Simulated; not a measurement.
**Zn$_{8}$Ge$_{8}$O$_{23}$: one change and its effect**

System: Zn$_{8}$Ge$_{8}$O$_{23}$ (defect cell, 39 atoms in the cell).
Method of run 1: DFT PBE, scalar-relativistic, plane waves, PAW, spin-polarised.

The structure derives from a Materials Project entry. Text and figures count atoms from 1; the logs count them from 0 in places.

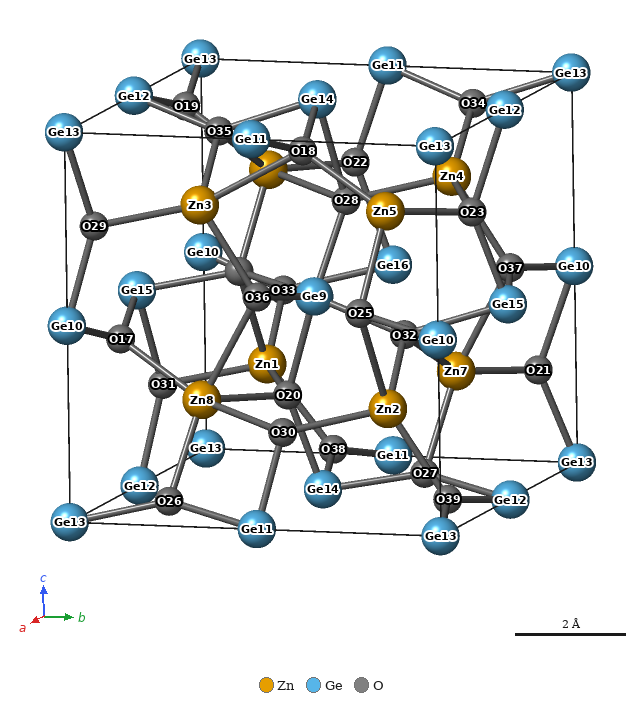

The input geometry (ball-and-stick view of the cell of the calculation, seen slightly off an axis; atoms are numbered from 1 in the order of the input).

## The input, run 1
```yaml
crystal:
  lattice:
    - [-5.093734, -2.940869, 4.420979]
    - [5.093734, -2.940869, 4.420979]
    - [0.0, 5.881738, 4.420979]
  atoms:
    - { symbol: Zn, position: [0.2725886888, 0.2677827321, 0.2779140959], spin: 0.2 }
    - { symbol: Zn, position: [0.7744369771, 0.7779011353, 0.276199975] }
    - { symbol: Zn, position: [0.786807493, 0.2828071516, 0.7833854625] }
    - { symbol: Zn, position: [0.2802924668, 0.7762771622, 0.7787106482] }
    - { symbol: Zn, position: [0.7743961799, 0.779100553, 0.7827510092] }
    - { symbol: Zn, position: [0.2750807046, 0.279753858, 0.7770782433] }
    - { symbol: Zn, position: [0.2813040299, 0.7806161288, 0.2799545563], spin: 0.2 }
    - { symbol: Zn, position: [0.7923034697, 0.2826878839, 0.2848561151] }
    - { symbol: Ge, position: [0.5291434894, 0.4926061101, 0.5079237737], spin: 0.2 }
    - { symbol: Ge, position: [-0.0030950076, -0.0023854771, 0.503334811] }
    - { symbol: Ge, position: [0.0015341809, 0.5038514457, 0.0009494708] }
    - { symbol: Ge, position: [0.4993219192, 0.0029715932, -0.0004211656] }
    - { symbol: Ge, position: [0.000970792, -0.0009042379, 0.0004268067] }
    - { symbol: Ge, position: [0.49979033, 0.4979546326, 0.0080217436] }
    - { symbol: Ge, position: [0.4985480365, 0.0033864794, 0.5004348452] }
    - { symbol: Ge, position: [0.0361153284, 0.5233891936, 0.4972460076], spin: 0.2 }
    - { symbol: O, position: [0.7378339261, 0.0459793508, 0.4224187685] }
    - { symbol: O, position: [0.7369565812, 0.5440966675, 0.9223096805] }
    - { symbol: O, position: [0.2466488674, 0.0488139604, 0.9265018542] }
    - { symbol: O, position: [0.5387403711, 0.4208302063, 0.25446873] }
    - { symbol: O, position: [0.0430349354, 0.913807315, 0.242721525] }
    - { symbol: O, position: [0.0471037037, 0.4296071889, 0.7588355978] }
    - { symbol: O, position: [0.5419842788, 0.9263686815, 0.7424886364] }
    - { symbol: O, position: [0.4196099816, 0.2502708768, 0.5427297393] }
    - { symbol: O, position: [0.9117551378, 0.7562718534, 0.5461109723] }
    - { symbol: O, position: [0.9267777092, 0.2405858, 0.0486287962] }
    - { symbol: O, position: [0.4214331621, 0.7435011358, 0.0428016292] }
    - { symbol: O, position: [0.4199087479, 0.5419728605, 0.7351730054] }
    - { symbol: O, position: [0.9265920144, 0.0489807698, 0.7474683648] }
    - { symbol: O, position: [0.9143587737, 0.5448948052, 0.2337270211] }
    - { symbol: O, position: [0.422001176, 0.0402260907, 0.2455822731] }
    - { symbol: O, position: [0.5328023501, 0.7356993509, 0.4193695442] }
    - { symbol: O, position: [0.0479293225, 0.23123388, 0.4240011316] }
    - { symbol: O, position: [0.0441281206, 0.7484031077, 0.9206524307] }
    - { symbol: O, position: [0.5442778975, 0.2470243055, 0.9260749454] }
    - { symbol: O, position: [0.7607950351, 0.4242050611, 0.5475790075] }
    - { symbol: O, position: [0.2447187611, 0.9167607388, 0.543260033] }
    - { symbol: O, position: [0.246703703, 0.4330232263, 0.0604692743] }
    - { symbol: O, position: [0.7403392937, 0.923165264, 0.0428775263] }
magnetization:
  spin_polarized: true
basis:
  ecutwfc: 420
  fft_grid_basis: typed
kpoints:
  mp_grid: { grid: [3, 3, 3] }
hamiltonian:
  xc: pbe
scf:
  occupations: { method: gaussian, width: 0.05 }
output:
  forces: true
  stress: false
  eigenvalues: true
  bader: true
  write_density: true
  volumetric_format: npy
  populations: true
```

Launched with:
```bash
dft run input.yaml --threads 4 --pin off --max-ram 10240MiB --backend cpu --events-out ev --progress --plain --runs-dir out
```

Hardware: 4 threads of Arm Neoverse V1, 24 GiB of memory available, shared host.

## Output, shortened to warnings, some set-up lines, iterations and results (run 1)
```
WARN: the starting moments were not kept: the SCF closed with an absolute magnetisation of 1.0e-5 μB, where they sum to 0.8 μB in size (4 sites). That is at most 0.1 of that sum. Measured as dr2_m measures the in/out step, that magnetisation stands 4.0e-12 eV from none, at or under the dr2_threshold of 1.0e-7 eV: it is no larger than a step whose dr2_m would equal this threshold. The system may …
Basis set: ecut = 420 eV, 7719 PW (Γ), exchange–correlation on 100×100×100 points (8 copies of the dense FFT grid, shifted against one another)
Symmetry: 1 space group operations
k-points: 14 of 27 (time reversal used)
Initial density: superposition of atomic densities (chi_scale 0.1, normalization cell, long waves kept (reshape's long-wave potential 0.28 eV rms))
[...]
SCF iter   1: F=—  HF=-73969.610045 eV  |F-HF|=—  |Δ(HF+E_count)|=         —  Δρ=5.74e-2 (↑5.06e-2 ↓5.74e-2)  dr2=2.59e1  dr2_m=3.21e-1  M=0.000 μB ∫|m|=0.057 μB  β_m=0.30  …
SCF iter   2: F=—  HF=-73963.738024 eV  |F-HF|=—  |Δ(HF+E_count)|=    5.87e0  Δρ=3.48e-2 (↑3.04e-2 ↓3.48e-2)  dr2=9.50e0  dr2_m=1.58e-1  M=0.000 μB ∫|m|=0.044 μB  β_m=0.30  …
SCF iter   3: F=—  HF=-73961.066402 eV  |F-HF|=—  |Δ(HF+E_count)|=    2.67e0  Δρ=1.13e-2 (↑1.05e-2 ↓1.13e-2)  dr2=7.29e-1  dr2_m=7.85e-2  M=0.000 μB ∫|m|=0.034 μB  β_m=0.30  …
SCF iter   4: F=—  HF=-73960.843796 eV  |F-HF|=—  |Δ(HF+E_count)|=   2.23e-1  Δρ=4.07e-3 (↑4.07e-3 ↓3.84e-3)  dr2=5.10e-2  dr2_m=3.92e-2  M=0.000 μB ∫|m|=0.025 μB  β_m=0.30  …
SCF iter   5: F=—  HF=-73960.835565 eV  |F-HF|=—  |Δ(HF+E_count)|=   8.23e-3  Δρ=3.84e-3 (↑3.84e-3 ↓2.73e-3)  dr2=3.92e-2  dr2_m=1.95e-2  M=0.000 μB ∫|m|=0.019 μB  β_m=0.30  …
[... 5 lines ...]
SCF iter  11: F=—  HF=-73960.857057 eV  |F-HF|=—  |Δ(HF+E_count)|=   5.74e-6  Δρ=1.24e-5 (↑1.22e-5 ↓1.24e-5)  dr2=1.61e-6  dr2_m=1.64e-8  M=0.000 μB ∫|m|=0.000 μB  β_m=0.63  …
SCF iter  12: F=—  HF=-73960.857057 eV  |F-HF|=—  |Δ(HF+E_count)|=   5.87e-8  Δρ=5.50e-6 (↑5.24e-6 ↓5.50e-6)  dr2=5.68e-7  dr2_m=4.39e-9  M=0.000 μB ∫|m|=0.000 μB  β_m=0.82  …
SCF iter  13: F=—  HF=-73960.857058 eV  |F-HF|=—  |Δ(HF+E_count)|=   5.48e-7  Δρ=4.04e-6 (↑4.04e-6 ↓3.75e-6)  dr2=2.16e-7  dr2_m=5.21e-10  M=0.000 μB ∫|m|=0.000 μB  β_m=0.84  …
SCF iter  14: F=-73960.857058 eV  HF=-73960.857058 eV  |F-HF|=4.42e-8  |Δ(HF+E_count)|=   6.07e-8  Δρ=2.27e-6 (↑2.20e-6 ↓2.27e-6)  dr2=6.28e-8  dr2_m=4.34e-11  M=0.000 μB …
SCF 1 converged in 14 iterations: F = -73960.857058 eV  dr2 = 6.28e-8
WARN: the starting moments were not kept: the SCF closed with an absolute magnetisation of 1.0e-5 μB, where they sum to 0.8 μB in size (4 sites). That is at most 0.1 of that sum. Measured as dr2_m measures the in/out step, that magnetisation stands 4.0e-12 eV from none, at or under the …
SCF converged after 14 iterations
Magnetization: 0.0000 μB (173.0000 up, 173.0000 down)
Absolute magnetization: 0.0000 μB (∫|ρ↑−ρ↓|, with the PAW one-centre terms)
Spin contamination: 0.0000 ħ² per cell (⟨S²⟩ above its minimum at these occupations)
[...]
```

Run 2 used a changed input.

## The two runs side by side

```csv
quantity,run 1,run 2
outcome,converged,converged
free energy per atom (eV),−1896.4322,−1896.6802
gap on the mesh (eV),1.42,0.00
net moment of the cell (μB),0.00,0.93
absolute moment of the cell (μB),0.00,1.01
largest force (eV/Å),0.037,2.560
SCF iterations,14,18
irreducible k-points,14,14
plane waves at Γ,7719,7719
wall time (shared host),4.9 min,5.5 min
```

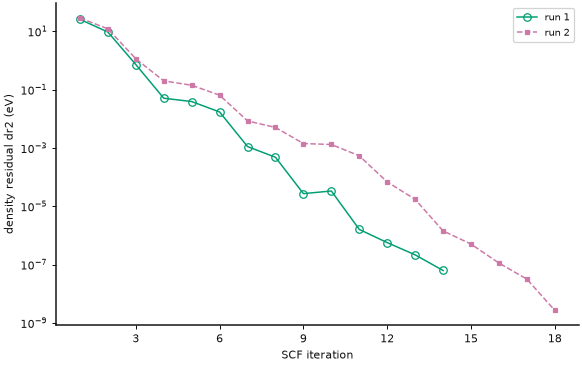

Convergence of the two runs: density residual dr2 against the SCF iteration. Run 1 takes 14 iterations in all, and run 2 takes 18.

Which change of the input explains these differences?

The change (lines with − go, lines with + come):
```diff
+total_charge: 1
```

The total energies belong to different systems, so their difference says nothing on which is more stable or more accurate. The gap of 1.42 eV on the mesh closes. The net moment of the cell goes from 0.00 to 0.93 μB. The largest force goes from 0.037 to 2.560 eV/Å. A charged cell is computed with a uniform neutralising background, so its energy and pressure depend on the cell and aren't those of a real crystal. The SCF takes 18 iterations against 14.

## Output, shortened to warnings, some set-up lines, iterations and results (run 2)
```
Basis set: ecut = 420 eV, 7719 PW (Γ), exchange–correlation on 100×100×100 points (8 copies of the dense FFT grid, shifted against one another)
Symmetry: 1 space group operations
k-points: 14 of 27 (time reversal used)
Initial density: superposition of atomic densities (chi_scale 0.1, normalization cell, long waves kept (reshape's long-wave potential 0.28 eV rms))
[...]
SCF iter   1: F=—  HF=-73981.032346 eV  |F-HF|=—  |Δ(HF+E_count)|=         —  Δρ=6.20e-2 (↑5.49e-2 ↓6.20e-2)  dr2=2.89e1  dr2_m=3.24e-1  M=0.200 μB ∫|m|=0.215 μB  β_m=0.30  …
SCF iter   2: F=—  HF=-73974.675444 eV  |F-HF|=—  |Δ(HF+E_count)|=    6.36e0  Δρ=3.92e-2 (↑3.47e-2 ↓3.92e-2)  dr2=1.22e1  dr2_m=1.65e-1  M=0.332 μB ∫|m|=0.340 μB  β_m=0.30  …
SCF iter   3: F=—  HF=-73970.872177 eV  |F-HF|=—  |Δ(HF+E_count)|=    3.80e0  Δρ=1.21e-2 (↑1.10e-2 ↓1.21e-2)  dr2=1.15e0  dr2_m=8.72e-2  M=0.486 μB ∫|m|=0.493 μB  β_m=0.30  …
SCF iter   4: F=—  HF=-73970.553795 eV  |F-HF|=—  |Δ(HF+E_count)|=   3.18e-1  Δρ=5.60e-3 (↑5.60e-3 ↓5.25e-3)  dr2=2.01e-1  dr2_m=5.42e-2  M=0.631 μB ∫|m|=0.643 μB  β_m=0.30  …
SCF iter   5: F=—  HF=-73970.496770 eV  |F-HF|=—  |Δ(HF+E_count)|=   5.70e-2  Δρ=6.03e-3 (↑6.03e-3 ↓4.83e-3)  dr2=1.42e-1  dr2_m=3.65e-2  M=0.758 μB ∫|m|=0.775 μB  β_m=0.30  …
[... 9 lines ...]
SCF iter  15: F=—  HF=-73970.528034 eV  |F-HF|=—  |Δ(HF+E_count)|=   3.73e-7  Δρ=6.68e-6 (↑6.00e-6 ↓6.68e-6)  dr2=5.05e-7  dr2_m=9.13e-9  M=0.926 μB ∫|m|=1.015 μB  β_m=0.73  …
SCF iter  16: F=—  HF=-73970.528034 eV  |F-HF|=—  |Δ(HF+E_count)|=   5.67e-8  Δρ=3.01e-6 (↑2.53e-6 ↓3.01e-6)  dr2=1.13e-7  dr2_m=2.43e-9  M=0.926 μB ∫|m|=1.015 μB  β_m=0.80  …
SCF iter  17: F=—  HF=-73970.528034 eV  |F-HF|=—  |Δ(HF+E_count)|=   3.53e-8  Δρ=1.63e-6 (↑1.37e-6 ↓1.63e-6)  dr2=3.17e-8  dr2_m=5.10e-10  M=0.926 μB ∫|m|=1.015 μB  β_m=0.70  …
SCF iter  18: F=-73970.528034 eV  HF=-73970.528034 eV  |F-HF|=1.16e-10  |Δ(HF+E_count)|=   2.50e-9  Δρ=4.49e-7 (↑4.49e-7 ↓4.32e-7)  dr2=2.69e-9  dr2_m=1.49e-10  M=0.926 μB …
SCF 1 converged in 18 iterations: F = -73970.528034 eV  dr2 = 2.69e-9
SCF converged after 18 iterations
Magnetization: 0.9259 μB (172.9630 up, 172.0370 down)
Absolute magnetization: 1.0098 μB (∫|ρ↑−ρ↓|, with the PAW one-centre terms)
Spin contamination: 0.0040 ħ² per cell (⟨S²⟩ above its minimum at these occupations)
Per-site moments (μB) at R_I (Å): [(0.005641800361326521, 0.8068207171523849), (0.0038543566466589852, 0.8217137776613543), (0.0033194397340730983, 0.8204562846232761), (0.00041400010531712365, 0.8251685682174682), (0.009428553828354528, 0.8193628169977216), (0.001563680637594262, …
Free energy (F): -73970.528034 eV
Harris-Foulkes:  -73970.528034 eV  (|F-HF|=1.16e-10)
Internal energy: -73970.525698 eV  (E = F + TS)
E sigma→0 (E₀):  -73970.526866 eV
Entropy (-TS):   -0.002336 eV (-0.060 meV/atom)
Fermi energy:    9.219212 eV
--- Per-component energies (eV) ---
  E_band       = -383.765129
  E_kinetic    = 5961.707087
  E_local      = -36374.413863  (includes V_loc(G=0)·N_el)
  E_nonlocal   = 9459.619516
  E_hartree    = 15143.900832
  E_xc         = -3370.731399
  E_vxc        = -3066.436707  (∫ρ·V_xc dr)
  E_paw        = -34509.462572  (= ΣΔE_a)
  E_vpaw       = -6652.096325  (= ΣTr[D̂ρ^β])
  E_aug_tail   = 0.056424  (compensation charges beyond the density's cutoff)
[...]
```

For run 1: Warnings: starting moments were lost or changed.
